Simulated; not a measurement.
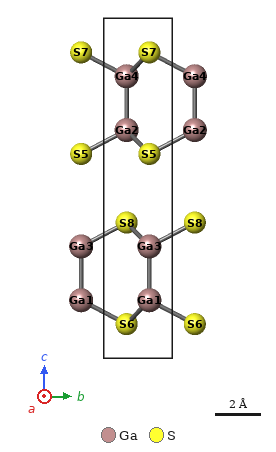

This is the input geometry for a relaxation of a crystal of GaS (a generated structure, set up in P6_3/mmc). Style: ball-and-stick. Shown: the cell of the calculation, along the a axis.

The calculation used DFT, PBE, plane-wave PAW, default files, scalar-relativistic, frozen cores.

Input file:
```yaml
crystal:
  lattice:
    - [3.5118161998, 0.0, 0.0]
    - [-1.7559080999, 3.0413220424, 0.0]
    - [0.0, 0.0, 15.1835846851]
  atoms:
    - { symbol: Ga, position: [0.3333333333, 0.6666666667, 0.1710185084] }
    - { symbol: Ga, position: [0.6666666667, 0.3333333333, 0.6710185084] }
    - { symbol: Ga, position: [0.3333333333, 0.6666666667, 0.3289814916] }
    - { symbol: Ga, position: [0.6666666667, 0.3333333333, 0.8289814916] }
    - { symbol: S, position: [0.3333333333, 0.6666666667, 0.6008026213] }
    - { symbol: S, position: [0.6666666667, 0.3333333333, 0.1008026213] }
    - { symbol: S, position: [0.3333333333, 0.6666666667, 0.8991973787] }
    - { symbol: S, position: [0.6666666667, 0.3333333333, 0.3991973787] }
kpoints:
  mp_grid: { grid: [14, 14, 3] }
scf:
  occupations: { method: fermi_dirac, width: 0.02 }
hamiltonian:
  xc: pbe
  pseudopotentials: { kind: paw, frozen_core: stored }
output:
  forces: true
  stress: true
  populations: true
  efg: { quadrupole_moments_barn: { Ga: 0.107, S: -0.0694 } }
relax:
  f_tol: 0.02
  max_steps: 60
```

Launched with:
```bash
dft run input.yaml --threads 1 --pin off --max-ram 3072MiB --backend cpu --events-out ev --progress --plain --runs-dir out
```

### Where does the relaxation end?

Over 2 geometry steps the energy falls by 8.5 meV per atom. The largest force component goes from 0.56 to 0.015 eV/Å. The largest moves, 0.067 Å, are those of S5, S6, S7 and S8. S8 goes along +c. Largest moves by element: S 0.067 Å, Ga 0.017 Å. The cell stays as it was. Near-neighbour distances that change, for instance: Ga1–Ga3 2.398 → 2.432 Å, Ga1–S6 2.291 → 2.315 Å. The space group stays P6_3/mmc (No. 194). The run took 120 s on 1 thread of Intel(R) Xeon(R) Processor @ 2.50GHz (Skylake/Cascade Lake), with other jobs on the host, peak memory 0.62 GiB.

History of the run:

| step | E − E(0), meV/atom | largest force component, eV/Å |
| --- | --- | --- |
| 0 | 0.00 | 0.5597 |
| 1 | -8.47 | 0.0716 |
| 2 | -8.53 | 0.0152 |

The structure at the end:

```xyz
8
Lattice="3.5118 0.0000 0.0000 -1.7559 3.0413 0.0000 0.0000 0.0000 15.1836" Properties=species:S:1:pos:R:3 pbc="T T T"
Ga    0.0000    2.0275    2.5798
Ga    1.7559    1.0138   10.1716
Ga    0.0000    2.0275    5.0120
Ga    1.7559    1.0138   12.6038
S     0.0000    2.0275    9.0552
S     1.7559    1.0138    1.4634
S     0.0000    2.0275   13.7202
S     1.7559    1.0138    6.1284
```

After the run, drawn alike:

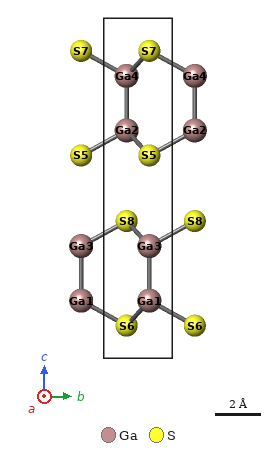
